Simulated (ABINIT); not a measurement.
# Pb (Im-3m) in ABINIT: convergence with k mesh

Aim: find how far k mesh must go before the results for Pb settle, at PBE. This setting moves, with any that are tied to it; all else stays.

Everything below comes from runs of ABINIT 10.8.3 (patched build). Logs are shortened: lines on timing, memory, paths and dates and some standing lists are left out, and cuts for length are marked. The log counts tension as positive stress, the text compression.

### Step 1. Starting point

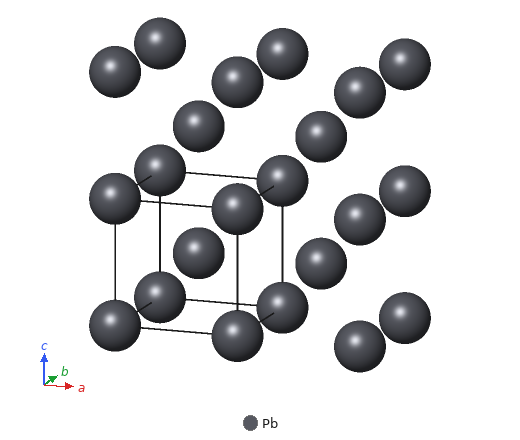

The structure, seen slightly off an axis (lead dark grey).

This isn't the form of Pb at room conditions, which is fcc.

### Step 2. With k mesh 2 × 2 × 2

run.abi reads:

```
# Pseudopotentials
pp_dirpath "./"
pseudos "Pb.GGA_PBE-JTH.xml"

# Structure
acell 3*1.0
rprim
    -3.7410144011     3.7410144011     3.7410144011
     3.7410144011    -3.7410144011     3.7410144011
     3.7410144011     3.7410144011    -3.7410144011
ntypat 1
znucl 82
natom 1
typat 1
xred
     0.0000000000     0.0000000000     0.0000000000

# Plane-wave basis
ecut 22.0
pawecutdg 44.0
pawxcdev 0

# k points
kptopt 1
ngkpt 2 2 2
nshiftk 1
shiftk 0.0 0.0 0.0

# Exchange and correlation
ixc 11

# Bands and occupations
nband 11
occopt 4
tsmear 0.00367493

# SCF cycle
nstep 100
tolvrs 1.0e-9

# Output
iomode 3
prtwf 0
prtden 0
prteig 0
prtebands 0
prtvol 2
```

Potentials or basis: JTH PAW PBE v2.0.

On the command line:

```
> abinit run.abi > log 2>&1
```

Run time: 2.6 s. Hardware: 1 thread of Arm Neoverse V2, shared host; peak memory 0.09 GiB.

The run converged. Its results:

| Property | Result |
| --- | --- |
| Free energy | -1667.1199 eV |
| Pressure | -6.4 GPa |
| Band gap on the k mesh | none (metal or under the smearing width) |
| Valence electrons inside the program's atomic spheres | Pb 11.39 (radii [1.2714] Å) |

### Step 3. With k mesh 3 × 3 × 3

Edit run.abi of step 2 so:

```diff
@@ -24,3 +24,3 @@
 kptopt 1
-ngkpt 2 2 2
+ngkpt 3 3 3
 nshiftk 1
```

Potentials or basis: JTH PAW PBE v2.0.

On the command line:

```
> abinit run.abi > log 2>&1
```

Wall time 3 s (1 thread of Arm Neoverse V2, shared host); peak memory 0.09 GiB.

The run converged. Its results:

```
Free energy                                           : -1665.2780 eV
Pressure                                              : 0.7 GPa
Band gap on the k mesh                                : none (metal or under the smearing width)
Valence electrons inside the program's atomic spheres : Pb 11.37 (radii [1.2714] Å)
```

### Step 4. With k mesh 4 × 4 × 4

Edit run.abi of step 3 so:

```diff
@@ -24,3 +24,3 @@
 kptopt 1
-ngkpt 3 3 3
+ngkpt 4 4 4
 nshiftk 1
```

On the command line:

```
> abinit run.abi > log 2>&1
```

Run time: 3.5 s. Hardware: 1 thread of Arm Neoverse V2, shared host; peak memory 0.09 GiB.

It converged, with:

```
Free energy                                           : -1665.1894 eV
Pressure                                              : 0.0 GPa
Band gap on the k mesh                                : none (metal or under the smearing width)
Valence electrons inside the program's atomic spheres : Pb 11.37 (radii [1.2714] Å)
```

### Step 5. With k mesh 5 × 5 × 5

Edit run.abi of step 4 so:

```diff
@@ -24,3 +24,3 @@
 kptopt 1
-ngkpt 4 4 4
+ngkpt 5 5 5
 nshiftk 1
```

On the command line:

```
> abinit run.abi > log 2>&1
```

It took 4.6 s on 1 thread of Arm Neoverse V2, shared host; peak memory 0.09 GiB.

The run converged. Its results:

| Property | Result |
| --- | --- |
| Free energy | -1665.3345 eV |
| Pressure | 2.9 GPa |
| Band gap on the k mesh | none (metal or under the smearing width) |
| Valence electrons inside the program's atomic spheres | Pb 11.40 (radii [1.2714] Å) |

### Step 6. With k mesh 7 × 7 × 7

Edit run.abi of step 5 so:

```diff
@@ -24,3 +24,3 @@
 kptopt 1
-ngkpt 5 5 5
+ngkpt 7 7 7
 nshiftk 1
@@ -46,2 +46 @@
 prtebands 0
-prtvol 2
```

Potentials or basis: JTH PAW PBE v2.0.

On the command line:

```
> abinit run.abi > log 2>&1
```

Run time: 7.7 s. Hardware: 1 thread of Arm Neoverse V2, shared host; peak memory 0.1 GiB.

It converged, with:

- Free energy: -1665.4229 eV
- Pressure: 0.5 GPa
- Band gap on the k mesh: none (metal or under the smearing width)
- Valence electrons inside the program's atomic spheres: Pb 11.38 (radii [1.2714] Å)

### Step 7. With k mesh 8 × 8 × 8

Edit run.abi of step 6 so:

```diff
@@ -24,3 +24,3 @@
 kptopt 1
-ngkpt 7 7 7
+ngkpt 8 8 8
 nshiftk 1
```

On the command line:

```
> abinit run.abi > log 2>&1
```

It took 9.4 s on 1 thread of Arm Neoverse V2, shared host; peak memory 0.1 GiB.

The run converged. Its results:

| Quantity | Value |
| --- | --- |
| Free energy | -1665.4206 eV |
| Pressure | 1.3 GPa |
| Band gap on the k mesh | none (metal or under the smearing width) |
| Valence electrons inside the program's atomic spheres | Pb 11.39 (radii [1.2714] Å) |

### Step 8. With k mesh 9 × 9 × 9

Edit run.abi of step 7 so:

```diff
@@ -24,3 +24,3 @@
 kptopt 1
-ngkpt 8 8 8
+ngkpt 9 9 9
 nshiftk 1
```

On the command line:

```
> abinit run.abi > log 2>&1
```

Run time: 11 s. Hardware: 1 thread of Arm Neoverse V2, shared host; peak memory 0.1 GiB.

Results (log left out):

```
Free energy                                           : -1665.3800 eV
Pressure                                              : 0.7 GPa
Band gap on the k mesh                                : none (metal or under the smearing width)
Valence electrons inside the program's atomic spheres : Pb 11.38 (radii [1.2714] Å)
```

### Step 9. With k mesh 11 × 11 × 11

Edit run.abi of step 8 so:

```diff
@@ -24,3 +24,3 @@
 kptopt 1
-ngkpt 9 9 9
+ngkpt 11 11 11
 nshiftk 1
```

Potentials or basis: JTH PAW PBE v2.0.

On the command line:

```
> abinit run.abi > log 2>&1
```

It took 16 s on 1 thread of Arm Neoverse V2, shared host; peak memory 0.11 GiB.

Results (log left out):

```
Free energy                                           : -1665.4015 eV
Pressure                                              : 1.3 GPa
Band gap on the k mesh                                : none (metal or under the smearing width)
Valence electrons inside the program's atomic spheres : Pb 11.39 (radii [1.2714] Å)
```

### Step 10. With k mesh 14 × 14 × 14

Edit run.abi of step 9 so:

```diff
@@ -24,3 +24,3 @@
 kptopt 1
-ngkpt 11 11 11
+ngkpt 14 14 14
 nshiftk 1
```

Potentials or basis: JTH PAW PBE v2.0.

On the command line:

```
> abinit run.abi > log 2>&1
```

run.abo:

```text
.Version 10.8.3 of ABINIT
 Symmetries : space group Im -3 m (#229); Bravais cI (body-center cubic)
================================================================================
 Values of the parameters that define the memory need of the present run
     intxc =       0    ionmov =       0      iscf =      17    lmnmax =      18
     lnmax =       6     mgfft =      30  mpssoang =       3    mqgrid =    3001
     natom =       1  nloc_mem =       2    nspden =       1   nspinor =       1
    nsppol =       1      nsym =      48    n1xccc =       1    ntypat =       1
    occopt =       4   xclevel =       2
       mpw =        1042          nfft =       27000          nkpt =         104
 PAW method is used; the additional fine FFT grid is defined by:
   mgfftf=        40    nfftf =     64000
================================================================================
================================================================================

--------------------------------------------------------------------------------
------------- Echo of variables that govern the present computation ------------
--------------------------------------------------------------------------------
 -outvars: echo values of preprocessed input variables --------
            acell      1.0000000000E+00  1.0000000000E+00  1.0000000000E+00 Bohr
              amu      2.07200000E+02
             ecut      2.20000000E+01 Hartree
                       outvar_i_n : Printing only first  50 k-points.
              ixc          11
                       outvar_i_n : Printing only first  50 k-points.
         kptrlatt       14    0    0      0   14    0      0    0   14
          kptrlen      9.07147782E+01
            natom           1
            nband          11
            ngfft          30      30      30
          ngfftdg          40      40      40
             nkpt         104
            nstep         100
             nsym          48
           ntypat           1
                       prtocc : prtvol=0, do not print more k-points.
           occopt           4
        pawecutdg      4.40000000E+01 Hartree
         pawxcdev           0
           prtden           0
        prtebands           0
           prteig           0
[... 151 lines left out ...]
iteration_state     : {dtset: 1, }
comment             : Components of total free energy in Hartree
kinetic             :  5.00836491534658E+00
hartree             :  1.76841845877302E+01
xc                  : -2.51582215720557E+00
Ewald energy        : -4.76668678349649E+01
psp_core            :  1.57397644975595E+00
local_psp           : -5.76194927029750E+01
PAW spherical_terms :  2.23336832702692E+01
internal            : -6.12019734720436E+01
'-kT*entropy'       : -1.38601381699916E-05
total_energy        : -6.12019873321817E+01
total_energy_eV     : -1.66539091631763E+03
...

--- !EnergyTermsDC
iteration_state     : {dtset: 1, }
comment             : '"Double-counting" decomposition of free energy'
band_energy         : -3.34519934647206E+00
Ewald energy        : -4.76668678349649E+01
psp_core            :  1.57397644975595E+00
xc_dc               : -1.75002076655622E+01
PAW spherical_terms :  5.73629583892217E+00
internal            : -6.12020025583211E+01
'-kT*entropy'       : -1.38601381699916E-05
total_energy_dc     : -6.12020164184593E+01
total_energy_dc_eV  : -1.66539170779557E+03
...

--- !EnergyTermsWithPAWCore
iteration_state     : {dtset: 1, }
comment             : 'Components of total free energy, including PAW core contributions'
Total energy        : -2.08820355795609E+04
Total energy DC     : -2.08820356086472E+04
Total energy (eV)   : -5.68229135757750E+05
Total energy DC (eV): -5.68229136549228E+05
...

 Cartesian components of stress tensor (hartree/bohr^3)
  sigma(1 1)= -3.75296642E-05  sigma(3 2)=  0.00000000E+00
  sigma(2 2)= -3.75296642E-05  sigma(3 1)=  0.00000000E+00
  sigma(3 3)= -3.75296642E-05  sigma(2 1)=  0.00000000E+00

-Cartesian components of stress tensor (GPa)         [Pressure=  1.1042E+00 GPa]
- sigma(1 1)= -1.10416084E+00  sigma(3 2)=  0.00000000E+00
- sigma(2 2)= -1.10416084E+00  sigma(3 1)=  0.00000000E+00
- sigma(3 3)= -1.10416084E+00  sigma(2 1)=  0.00000000E+00

== END DATASET(S) ==============================================================
================================================================================

 -outvars: echo values of variables after computation  --------
            acell      1.0000000000E+00  1.0000000000E+00  1.0000000000E+00 Bohr
           etotal     -6.1202016418E+01
            fcart     -0.0000000000E+00 -0.0000000000E+00 -0.0000000000E+00
            rprim     -3.7410144011E+00  3.7410144011E+00  3.7410144011E+00
                       3.7410144011E+00 -3.7410144011E+00  3.7410144011E+00
                       3.7410144011E+00  3.7410144011E+00 -3.7410144011E+00
           strten     -3.7529664157E-05 -3.7529664157E-05 -3.7529664157E-05
                       0.0000000000E+00  0.0000000000E+00  0.0000000000E+00
 Calculation completed.
```

Run time: 29 s. Hardware: 1 thread of Arm Neoverse V2, shared host; peak memory 0.14 GiB.

Results:

- Free energy: -1665.3917 eV
- Pressure: 1.1 GPa
- Band gap on the k mesh: none (metal or under the smearing width)
- Valence electrons inside the program's atomic spheres: Pb 11.38 (radii [1.2714] Å)

### Step 11. Summary

| k mesh | energy less the tightest run (meV/atom) | pressure (GPa) | SCF cycles | CPU time (s) | peak memory (GiB) |
| --- | --- | --- | --- | --- | --- |
| 2 × 2 × 2 | -1728.24 | -6.41 | 11 | 2.6 | 0.09 |
| 3 × 3 × 3 | 113.75 | 0.67 | 10 | 3 | 0.09 |
| 4 × 4 × 4 | 202.35 | 0.03 | 9 | 3.5 | 0.09 |
| 5 × 5 × 5 | 57.24 | 2.85 | 10 | 4.6 | 0.09 |
| 7 × 7 × 7 | -31.16 | 0.54 | 11 | 7.7 | 0.1 |
| 8 × 8 × 8 | -28.88 | 1.34 | 10 | 9.4 | 0.1 |
| 9 × 9 × 9 | 11.67 | 0.74 | 10 | 11 | 0.1 |
| 11 × 11 × 11 | -9.76 | 1.28 | 10 | 16 | 0.11 |
| 14 × 14 × 14 | 0.00 | 1.10 | 10 | 29 | 0.14 |

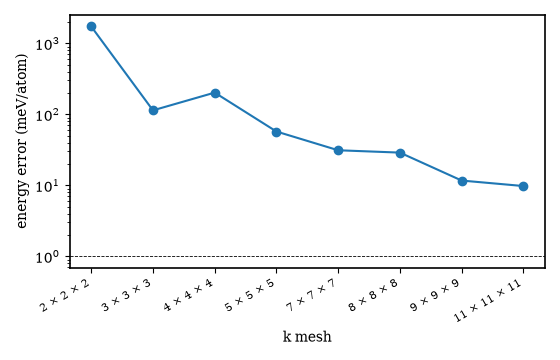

Size of the energy error against the tightest run, which is left out; errors under 0.01 meV/atom are drawn at 0.01, and the dashed line marks 1 meV/atom.

Not settled before the last step: the energy (to 1 meV/atom), the pressure (to 0.1 GPa). Meshes of other sizes hit other points, so gaps and Fermi surfaces needn't settle smoothly. The tightest run that finished is the yardstick and may itself not be fully converged.
